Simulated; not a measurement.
# Run report: TaN, geometry relaxation

System: TaN (P-6m2, 2 atoms in the cell).
Method: DFT PBEsol, scalar-relativistic, plane waves, PAW, no spin polarisation.

The structure derives from an entry of the Crystallography Open Database. It belongs to a series of runs on one base structure; here: volume × 0.97, shape and atoms relaxed. Figures and captions count atoms from 1; the log counts them from 0 in places.

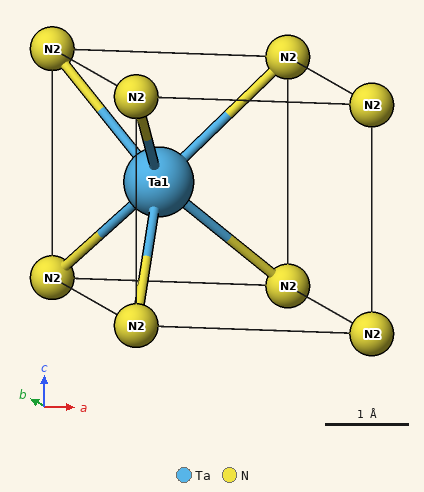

Figure 1. The starting structure (ball-and-stick view of the cell of the calculation, seen slightly off an axis; atoms are numbered from 1 in the order of the input). Near neighbours in the crystal (not all of them lie inside the picture): Ta has 6 N at 2.19 Å and 8 Ta at 2.84 to 2.89 Å; N has 6 Ta at 2.19 Å.

### Summary

| quantity | value |
| --- | --- |
| outcome | converged |
| space group (tolerance 0.01 Å) | P-6m2 (187) |
| electrons treated | 18 |
| free energy | −10187.6213 eV |
| Fermi energy | 21.050 eV |
| gap on the k-point mesh | none (metallic) |
| pressure | 11.78 GPa |
| final volume | 20.62 Å³ |
| largest force (length of the vector) at the end | under 0.001 eV/Å |
| final cell | a = 2.893 Å, b = 2.893 Å, c = 2.845 Å, α = 90.00°, β = 90.00°, γ = 120.00° |
| hardware | 1 thread of Arm Neoverse N1, 54 GiB of memory available, shared host |
| wall time | 69 s |
| peak memory | 0.4 GiB |

### Notes

Spin–orbit coupling is left out, which matters for Ta. The cell is under a pressure of 11.8 GPa at this level, so it is not at its volume of zero pressure.

### Input
```yaml
crystal:
  lattice:
    - [2.8944517826, 0.0, 0.0]
    - [-1.4472258913, 2.5066687737, 0.0]
    - [0.0, 0.0, 2.8417284104]
  atoms:
    - { symbol: Ta, position: [0.3333333333, 0.6666666667, 0.5] }
    - { symbol: "N", position: [0.0, 0.0, 0.0] }
basis:
  ecutwfc: 420
kpoints:
  mp_grid: { grid: [18, 18, 14] }
hamiltonian:
  xc: pbesol
scf:
  occupations: { method: gaussian, width: 0.1 }
output:
  forces: true
  stress: true
  eigenvalues: true
  write_density: true
  write_potential: true
  elf: true
  volumetric_format: npy
relax:
  adjacent_minimum: "off"
  f_tol: 0.01
  max_steps: 30
  cell: { stress_tol: 0.1, fix: [volume] }
```

Run as:
```bash
dft run input.yaml --threads 1 --pin off --max-ram 2560MiB --backend cpu --events-out ev --progress --plain --runs-dir out
```

### The program's output
```
Engine: dft, aarch64-unknown-linux-gnu
Pseudopotentials: kind: paw
Pseudopotential: Ta, paw, valence charge 13, recommended cutoff 420 eV (normal), Ta.paw
Pseudopotential: N, paw, valence charge 5, recommended cutoff 420 eV (normal), N.paw
Functional definition: PBEsol
  exchange = pbesol_x
  correlation = pbesol_c
Crystal: 2 atoms, lattice volume = 20.618 Å³
Basis set: ecut = 420 eV, 405 PW (Γ), exchange–correlation on 40×40×40 points (8 copies of the dense FFT grid, shifted against one another)
Bands: 13, of which v1, the nominal top of the filled ones, is band 9 counted from 1 (8 counted from 0)
Symmetry: 12 space group operations
Space group: P-6m2 (ITA 187), of the structure as read, at distance tolerance 2.7e-5 Å
k-points: 296 of 4536 (time reversal used)
Non-local potential: Ta, projectors of the file, l = 0: 3, l = 1: 2, l = 2: 2, l = 3: 1
Non-local potential: N, projectors of the file, l = 0: 2, l = 1: 2, l = 2: 1
PAW form: soft (Blöchl's): semilocal exchange-correlation on the pseudo side does not see the compensation charge
PAW frozen core: Ta, regenerated for the run's functional, and the local potential with it (the file was generated under x = pbe(κ = 0.804, μ = 0.2195149727645171), c = pbe(β = 0.06672455060314922))
PAW frozen core: N, regenerated for the run's functional, and the local potential with it (the file was generated under x = pbe(κ = 0.804, μ = 0.2195149727645171), c = pbe(β = 0.06672455060314922))
PAW one-centre angular grid: Ta, 590 points (default); XC on 64 Gauss nodes
PAW one-centre angular grid: N, 110 points (default); XC on 64 Gauss nodes
Initial density: superposition of atomic densities (neutral atoms: chi_scale 0, normalization atom), corrected by the library's trained network
Initial wavefunctions: pseudopotential atomic-orbital guess
Functional: x = pbesol(κ = 0.804, μ = 0.12345679012345678), c = pbesol(β = 0.046)
SCF iter   1: F=—  HF=-10187.635639 eV  |F-HF|=—  |Δ(HF+E_count)|=         —  Δρ=1.85e-2  dr2=6.77e-2  ethr=1.77e-3  ⟨swp⟩=5.6  Hψ=19258  notcnv=0
preconditioner: auto → none  [metal: Δε(μ)=0.073 eV  Ē_g=11.382 eV  σ=0.100 eV  W_gap=0.39  n_scr=8 (ndim 8)  ℏωp=25.9 eV  f_vac=0.000  D(μ)=0.05/eV (n_scr^D=0)  sad-step TF]
SCF iter   2: F=—  HF=-10187.627927 eV  |F-HF|=—  |Δ(HF+E_count)|=   7.71e-3  Δρ=1.13e-2  dr2=2.92e-2  ethr=3.76e-4  ⟨swp⟩=1.0  Hψ=6216  notcnv=0
SCF iter   3: F=—  HF=-10187.621252 eV  |F-HF|=—  |Δ(HF+E_count)|=   6.68e-3  Δρ=1.19e-3  dr2=1.60e-4  ethr=1.62e-4  ⟨swp⟩=2.0  Hψ=5805  notcnv=0
SCF iter   4: F=—  HF=-10187.621172 eV  |F-HF|=—  |Δ(HF+E_count)|=   7.96e-5  Δρ=2.27e-4  dr2=7.28e-6  ethr=8.91e-7  ⟨swp⟩=2.1  Hψ=6254  notcnv=0
SCF iter   5: F=—  HF=-10187.621185 eV  |F-HF|=—  |Δ(HF+E_count)|=   1.28e-5  Δρ=1.93e-5  dr2=3.48e-8  ethr=4.05e-8  ⟨swp⟩=2.4  Hψ=5517  notcnv=0
SCF iter   6: F=-10187.621185 eV  HF=-10187.621185 eV  |F-HF|=1.11e-10  |Δ(HF+E_count)|=  5.91e-10  Δρ=3.02e-6  dr2=5.45e-10  ethr=1.94e-10  ⟨swp⟩=6.1  Hψ=23100  notcnv=0
the search or the solves at the SCF's close seem to have found levels that the self-consistency loop had missed (the run counts 1). By its estimate they hold under 1e-12 electrons; where the run keeps them, the occupations were computed again with them
SCF 1 converged in 6 iterations: F = -10187.621185 eV  dr2 = 5.45e-10
  greatest PAW one-centre occupation: 1.000 electrons in one spin orbital (limit 2), on the Ta atom at site 0 (counted from 0), in its partial waves of l = 0
relax step   1: F+E_penalty+E_count = -10187.62118492 eV  Δ(F+E_penalty+E_count) = +0.000e0 eV  max|allowed force component| = 7.401e-17 eV/Å  Δτ_max = 0.0000 Å  P = +11.836 GPa  Ω = 20.618 Å³  fix = [volume]  reactions: volume +11.836 GPa  (6 SCF iters, dr2 threshold 1.00e-7 eV, accepted)
Initial density: handed on by an earlier stage of this run
Initial wavefunctions: those handed on with the density
iter 1 solved again at ethr=4.81e-7 eV; its pass at ethr=3.10e-3 eV (dr2=8.66e-5 eV) is discarded
SCF iter   1: F=—  HF=-10187.620926 eV  |F-HF|=—  |Δ(HF+E_count)|=         —  Δρ=8.23e-4  dr2=1.34e-4  ethr=4.81e-7  ⟨swp⟩=2.2  Hψ=24309  notcnv=0
preconditioner: auto → none  [metal: Δε(μ)=0.072 eV  Ē_g=11.469 eV  σ=0.100 eV  W_gap=0.39  n_scr=8 (ndim 8)  ℏωp=25.9 eV  f_vac=0.000  D(μ)=0.05/eV (n_scr^D=0)]
SCF iter   2: F=—  HF=-10187.620889 eV  |F-HF|=—  |Δ(HF+E_count)|=   3.66e-5  Δρ=2.66e-4  dr2=9.02e-6  ethr=4.81e-7  ⟨swp⟩=3.0  Hψ=6420  notcnv=0
iter 3 did not close the SCF: its close was put off for the readings that it lacked (scf_convergence_deferred on its scf_iter line)
SCF iter   3: F=-10187.620887 eV  HF=-10187.620887 eV  |F-HF|=5.81e-8  |Δ(HF+E_count)|=   2.33e-6  Δρ=5.47e-5  dr2=1.53e-7  ethr=5.01e-8  ⟨swp⟩=2.5  Hψ=5662  notcnv=0
iter 4 did not close the SCF: its close was put off for the readings that it lacked (scf_convergence_deferred on its scf_iter line)
SCF iter   4: F=-10187.620887 eV  HF=-10187.620887 eV  |F-HF|=2.93e-10  |Δ(HF+E_count)|=   7.24e-8  Δρ=3.31e-6  dr2=6.71e-10  ethr=8.50e-10  ⟨swp⟩=2.2  Hψ=5984  notcnv=0
iter 5 did not close the SCF: its close was put off for the readings that it lacked (scf_convergence_deferred on its scf_iter line)
SCF iter   5: F=-10187.620887 eV  HF=-10187.620887 eV  |F-HF|=7.28e-12  |Δ(HF+E_count)|=  4.06e-10  Δρ=3.31e-7  dr2=9.20e-12  ethr=3.73e-12  ⟨swp⟩=2.6  Hψ=6393  notcnv=0
SCF iter   6: F=-10187.620887 eV  HF=-10187.620887 eV  |F-HF|=1.82e-12  |Δ(HF+E_count)|=  5.46e-12  Δρ=5.74e-8  dr2=3.32e-13  ethr=1.00e-12  ⟨swp⟩=4.4  Hψ=15904  notcnv=0
SCF 2 converged in 6 iterations: F = -10187.620887 eV  dr2 = 3.32e-13
relax step   2: F+E_penalty+E_count = -10187.62088717 eV  Δ(F+E_penalty+E_count) = +2.978e-4 eV  max|allowed force component| = 5.551e-17 eV/Å  Δτ_max = 0.0000 Å  P = +11.666 GPa  Ω = 20.618 Å³  energy of the carried Pulay correction = +3.622e-6 eV  fix = [volume]  (6 SCF iters, dr2 threshold 2.00e-7 eV, rejected (line search))
iter 1 solved again at ethr=2.01e-7 eV; its pass at ethr=3.10e-3 eV (dr2=3.63e-5 eV) is discarded
SCF iter   1: F=—  HF=-10187.621310 eV  |F-HF|=—  |Δ(HF+E_count)|=         —  Δρ=5.38e-4  dr2=5.73e-5  ethr=2.01e-7  ⟨swp⟩=2.2  Hψ=23834  notcnv=0
preconditioner: auto → none  [metal: Δε(μ)=0.075 eV  Ē_g=11.475 eV  σ=0.100 eV  W_gap=0.40  n_scr=8 (ndim 8)  ℏωp=25.9 eV  f_vac=0.000  D(μ)=0.05/eV (n_scr^D=0)]
SCF iter   2: F=—  HF=-10187.621304 eV  |F-HF|=—  |Δ(HF+E_count)|=   6.87e-6  Δρ=1.73e-4  dr2=3.81e-6  ethr=2.01e-7  ⟨swp⟩=3.0  Hψ=6458  notcnv=0
SCF iter   3: F=—  HF=-10187.621303 eV  |F-HF|=—  |Δ(HF+E_count)|=   1.05e-6  Δρ=3.58e-5  dr2=6.51e-8  ethr=2.12e-8  ⟨swp⟩=2.5  Hψ=5654  notcnv=0
SCF iter   4: F=—  HF=-10187.621302 eV  |F-HF|=—  |Δ(HF+E_count)|=   7.17e-7  Δρ=2.18e-6  dr2=3.06e-10  ethr=3.62e-10  ⟨swp⟩=2.2  Hψ=5975  notcnv=0
iter 5 did not close the SCF: its close was put off for the readings that it lacked (scf_convergence_deferred on its scf_iter line)
SCF iter   5: F=-10187.621302 eV  HF=-10187.621302 eV  |F-HF|=5.46e-12  |Δ(HF+E_count)|=  1.87e-10  Δρ=2.41e-7  dr2=5.23e-12  ethr=1.70e-12  ⟨swp⟩=2.6  Hψ=6170  notcnv=0
SCF iter   6: F=-10187.621302 eV  HF=-10187.621302 eV  |F-HF|=1.82e-12  |Δ(HF+E_count)|=  3.64e-12  Δρ=4.14e-8  dr2=1.43e-13  ethr=1.00e-12  ⟨swp⟩=4.1  Hψ=15709  notcnv=0
SCF 3 converged in 6 iterations: F = -10187.621302 eV  dr2 = 1.43e-13
relax step   3: F+E_penalty+E_count = -10187.62130186 eV  Δ(F+E_penalty+E_count) = -1.169e-4 eV  max|allowed force component| = 2.961e-16 eV/Å  Δτ_max = 0.0000 Å  P = +11.776 GPa  Ω = 20.618 Å³  energy of the carried Pulay correction = +1.251e-6 eV  fix = [volume]  reactions: volume +11.776 GPa  (6 SCF iters, accepted)
Initial wavefunctions: pseudopotential atomic-orbital guess (no wavefunctions were taken with the density)
iter 1 solved again at ethr=1.08e-7 eV; its pass at ethr=3.10e-3 eV (dr2=1.95e-5 eV) is discarded
SCF iter   1: F=—  HF=-10187.621287 eV  |F-HF|=—  |Δ(HF+E_count)|=         —  Δρ=8.19e-6  dr2=1.56e-9  ethr=1.08e-7  ⟨swp⟩=3.1  Hψ=30357  notcnv=0
eigensolver tolerance schedule: the retry pair's looser diagonalisation over-reported the residual by 12442.11 of it (diagonalisation noise at 0.77 of the residual, at the tolerance the schedule requests for it); recorded, not acted on — ethr = c·dr2/N_el stays at c = 1.0e-1
SCF iter   2: F=—  HF=-10187.621302 eV  |F-HF|=—  |Δ(HF+E_count)|=   1.53e-5  Δρ=3.92e-6  dr2=3.82e-10  ethr=8.69e-12  ⟨swp⟩=3.2  Hψ=8118  notcnv=0
iter 3 did not close the SCF: its close was put off for the readings that it lacked (scf_convergence_deferred on its scf_iter line)
SCF iter   3: F=-10187.621302 eV  HF=-10187.621302 eV  |F-HF|=1.29e-10  |Δ(HF+E_count)|=  7.77e-10  Δρ=1.44e-6  dr2=3.76e-11  ethr=2.12e-12  ⟨swp⟩=2.4  Hψ=5321  notcnv=0
iter 4 did not close the SCF: its close was put off for the readings that it lacked (scf_convergence_deferred on its scf_iter line)
SCF iter   4: F=-10187.621302 eV  HF=-10187.621302 eV  |F-HF|=3.64e-12  |Δ(HF+E_count)|=  1.33e-10  Δρ=8.43e-8  dr2=1.09e-12  ethr=1.00e-12  ⟨swp⟩=1.0  Hψ=3848  notcnv=0
iter 5 did not close the SCF: its close was put off for the readings that it lacked (scf_convergence_deferred on its scf_iter line)
SCF iter   5: F=-10187.621302 eV  HF=-10187.621302 eV  |F-HF|=1.82e-12  |Δ(HF+E_count)|=  5.46e-12  Δρ=2.29e-8  dr2=8.91e-14  ethr=1.00e-12  ⟨swp⟩=1.0  Hψ=3848  notcnv=0
iter 6 did not close the SCF: its close was put off for the readings that it lacked (scf_convergence_deferred on its scf_iter line)
SCF iter   6: F=-10187.621302 eV  HF=-10187.621302 eV  |F-HF|=3.64e-12  |Δ(HF+E_count)|=  1.82e-12  Δρ=1.18e-8  dr2=2.73e-14  ethr=1.00e-12  ⟨swp⟩=1.0  Hψ=3848  notcnv=0
SCF iter   7: F=-10187.621302 eV  HF=-10187.621302 eV  |F-HF|=1.82e-12  |Δ(HF+E_count)|=  3.64e-12  Δρ=2.42e-9  dr2=1.05e-15  ethr=1.00e-12  ⟨swp⟩=3.0  Hψ=12472  notcnv=0
SCF 4 converged in 7 iterations: F = -10187.621302 eV  dr2 = 1.05e-15
relax step   4: F+E_penalty+E_count = -10187.62130203 eV  Δ(F+E_penalty+E_count) = -1.782e-7 eV  max|allowed force component| = 2.961e-16 eV/Å  Δτ_max = 0.0000 Å  P = +11.776 GPa  Ω = 20.618 Å³  fix = [volume]  reactions: volume +11.776 GPa  stress off target by 4.58e-3 GPa on what of the cell is left free  SCF on the basis re-selected at this cell (its energy is not comparable with the rows above)  (7 SCF iters)
```

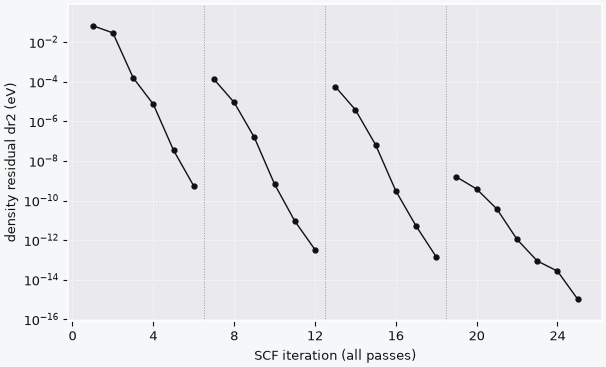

Figure 2. Convergence of the self-consistent field: density residual dr2 against the SCF iteration. The dotted lines part the SCF passes of the relaxation: geometry steps, rejected trials and re-solves on a re-selected basis. The passes take 6, 6, 6 and 7 iterations.

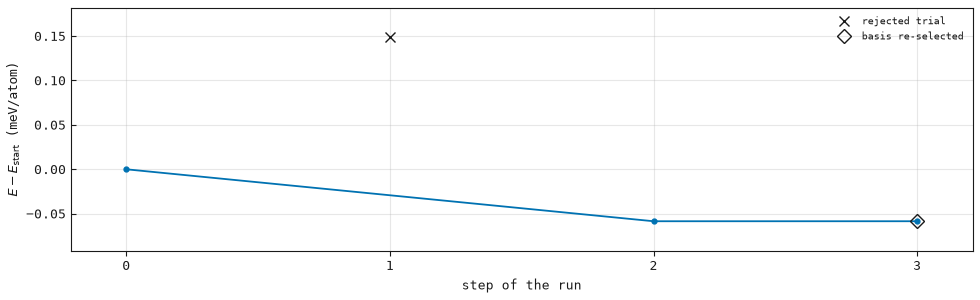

Figure 3. Progress of the relaxation, step by step (the first geometry is step 0 here and step 1 in the log). The energy falls by 0.1 meV per atom in 2 geometry steps. All forces vanish by symmetry, so only the cell relaxes. Pressure: 11.84 GPa at the start and 11.78 GPa at the end. The line search rejected the trial step at point 1 (counted from 0) and went back. No atom moves by more than 0.005 Å relative to the cell. The space group stays P-6m2 (No. 187). A last SCF at the same geometry on a re-selected plane-wave basis shifts the energy by next to nothing (0.0 meV per atom).

```
basis re-selected at this cell: Δ(F+E_penalty+E_count) = -1.782e-7 eV, ΔP = -0.000 GPa vs the last step (what re-selecting the basis moved, of the pressure what is left beyond the Pulay correction that the steps carried, after the strain that the cell walked since its last selection, with what the two solves' SCF thresholds leave and, on support functions, any second-order correction that the steps lacked; it is no measure of the basis error at this ecutwfc). This SCF's stress stands 4.58e-3 GPa from its target on what of the cell is left free (relax.cell.stress_tol is 1.00e-1 GPa) and its largest allowed force component is 2.96e-16 eV/Å (relax.f_tol is 1.00e-2 eV/Å): within both
SCF converged after 7 iterations
Free energy (F): -10187.621302 eV
Harris-Foulkes:  -10187.621302 eV  (|F-HF|=1.82e-12)
Internal energy: -10187.621059 eV  (E = F + TS)
E sigma→0 (E₀):  -10187.621181 eV
Entropy (-TS):   -0.000243 eV (-0.121 meV/atom)
Fermi energy:    21.050226 eV
--- Per-component energies (eV) ---
  E_band       = -37.314964
  E_kinetic    = 502.479257
  E_local      = -574.953652  (includes V_loc(G=0)·N_el)
  E_nonlocal   = 63.210433
  E_hartree    = 195.327316
  E_xc         = -278.988822
  E_vxc        = -283.075666  (∫ρ·V_xc dr)
  E_paw        = -8395.909003  (= ΣΔE_a)
  E_vpaw       = -135.630179  (= ΣTr[D̂ρ^β])
  E_aug_tail   = 0.000211  (compensation charges beyond the density's cutoff)
  E_ewald      = -1699.028544
  E_core_change = 0.241745  (= ΣΔE_core)
  E_smearing   = -0.000243  (= −TS)
  E_closure    = -0.000000  (closes the sum)
  Σ components = -10187.621302   (vs F -10187.621302, Δ=0.00e0)
--- Forces (eV/Å), atoms counted from 1 ---
  atom   1  Ta     0.00000000     0.00000000     0.00000000
  atom   2  N     -0.00000000     0.00000000     0.00000000
  max |Σ_I F_I| component: 1.33e-15 eV/Å
--- Stress (GPa, compression-positive) ---
       11.773386       0.000000      -0.000000
        0.000000      11.773386      -0.000000
       -0.000000      -0.000000      11.780253
  P = ⅓ Tr σ = 11.7757 GPa (117.757 kbar)
--- Band table (eV; the first three rows and the last of 296) ---
  k-point 0: bands = ["-47.1827", "-13.5346", "-13.2380", "-13.2380", "3.0349", "16.3334", "16.3334", "16.6456", "18.0961", "23.6350", "24.8605", "24.8605", "25.3234"]
  k-point 1: bands = ["-47.1797", "-13.5930", "-13.2333", "-13.2333", "3.1517", "16.2666", "16.3779", "16.3779", "18.4155", "23.8157", "24.0972", "24.0972", "25.8865"]
  k-point 2: bands = ["-47.1712", "-13.7535", "-13.2203", "-13.2203", "3.4854", "15.4369", "16.5041", "16.5041", "19.1410", "23.1283", "23.1283", "24.2962", "26.2474"]
  k-point 295: bands = ["-47.0173", "-14.2506", "-13.9691", "-13.8807", "5.1559", "12.4424", "14.3508", "17.1568", "20.7467", "25.9451", "26.4597", "28.2168", "29.0676"]
--- Relaxed structure (3 steps of the walk, 2 accepted, 1 SCFs on fresh bases) ---
  F+E_penalty+E_count = -10187.62130203 eV   max|allowed force component| = 2.961e-16 eV/Å   (the final SCF, on the basis selected at the relaxed cell)
  cell:  # Å, volume = 20.6180 Å³
    - [2.8925571119811195, -4.336941635717542e-33, -3.5081417288209545e-20]
    - [-1.4462785559905598, 2.5050279408729987, 1.754070864410442e-20]
    - [-3.4442397964792024e-20, -3.991821418060519e-34, 2.8454523835946137]
  atoms:
    - { symbol: Ta, position: [0.3333333333333333, 0.6666666666666666, 0.5] }
    - { symbol: N, position: [3.0814879110195774e-33, -2.7755575615628914e-17, 2.2877863342446166e-35] }
```

### Trajectory as extended XYZ (Å, eV, eV/Å), 4 frames, from step=1 to step=4
```
2
Lattice="2.8945 0.0000 0.0000 -1.4472 2.5067 0.0000 0.0000 0.0000 2.8417" Properties=species:S:1:pos:R:3:forces:R:3 step=1 energy=-10187.62118 pressure_GPa=11.84
Ta    0.0000    1.6711    1.4209    0.0000   0.0000   0.0000
N     0.0000    0.0000    0.0000    0.0000   0.0000   0.0000
2
Lattice="2.8890 0.0000 0.0000 -1.4445 2.5019 0.0000 0.0000 0.0000 2.8525" Properties=species:S:1:pos:R:3:forces:R:3 step=2 energy=-10187.62089 pressure_GPa=11.67 accepted=F
Ta    0.0000    1.6680    1.4263    0.0000   0.0000   0.0000
N     0.0000    0.0000    0.0000    0.0000   0.0000   0.0000
2
Lattice="2.8926 0.0000 0.0000 -1.4463 2.5050 0.0000 0.0000 0.0000 2.8455" Properties=species:S:1:pos:R:3:forces:R:3 step=3 energy=-10187.62130 pressure_GPa=11.78
Ta    0.0000    1.6700    1.4227    0.0000   0.0000   0.0000
N     0.0000    0.0000    0.0000    0.0000   0.0000   0.0000
2
Lattice="2.8926 0.0000 0.0000 -1.4463 2.5050 0.0000 0.0000 0.0000 2.8455" Properties=species:S:1:pos:R:3:forces:R:3 step=4 energy=-10187.62130 pressure_GPa=11.78
Ta    0.0000    1.6700    1.4227    0.0000   0.0000   0.0000
N     0.0000    0.0000    0.0000    0.0000   0.0000   0.0000
```

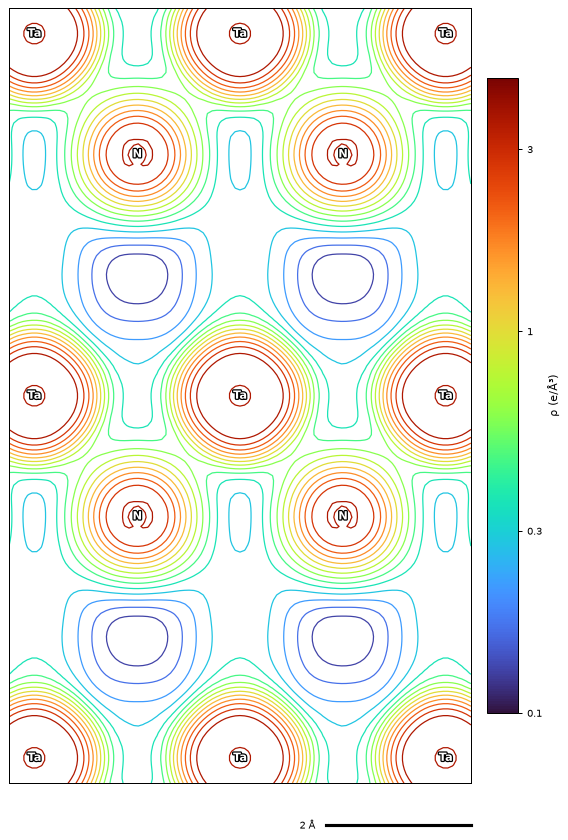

Figure 4. Valence pseudo-density on the (110) plane of the conventional cell. Atoms in the plane: Ta and N. Ta–N (2.19 Å): the density is about 0.58 e/Å³ at the midpoint. Ta–Ta (2.85 Å): ρ at the midpoint is about 0.31 e/Å³. Away from the nuclei the density in this plane falls to 0.1 e/Å³ at its lowest. In a PAW calculation such maps are meaningful between the atoms, not at the nuclei.

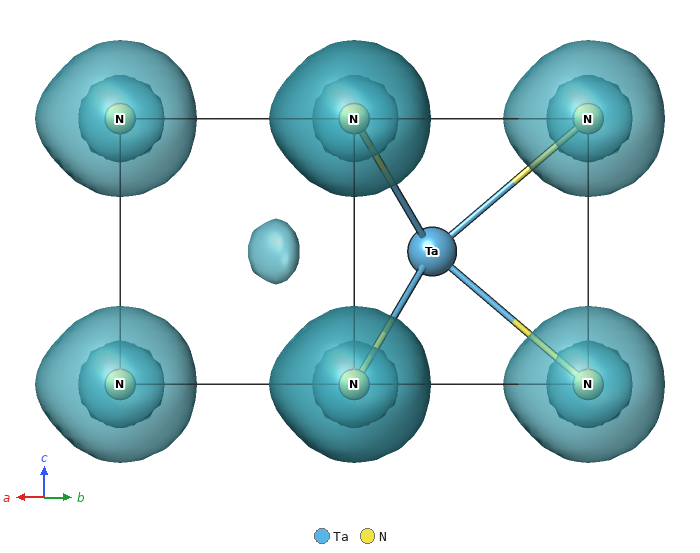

Figure 5. Isosurface of the ELF at 0.7 (cyan), seen along [110]. Core shells and regions of very low density are left out. Sticks mark near contacts. The outline is the cell set on symmetry axes. Along the contacts the grid gives the following. Ta–N (2.19 Å): the ELF is about 0.20 at the midpoint (a polar contact without a shared pair, in a metal). Ta–Ta (2.85 Å): the ELF is about 0.25 at the midpoint (no localised pair between them).
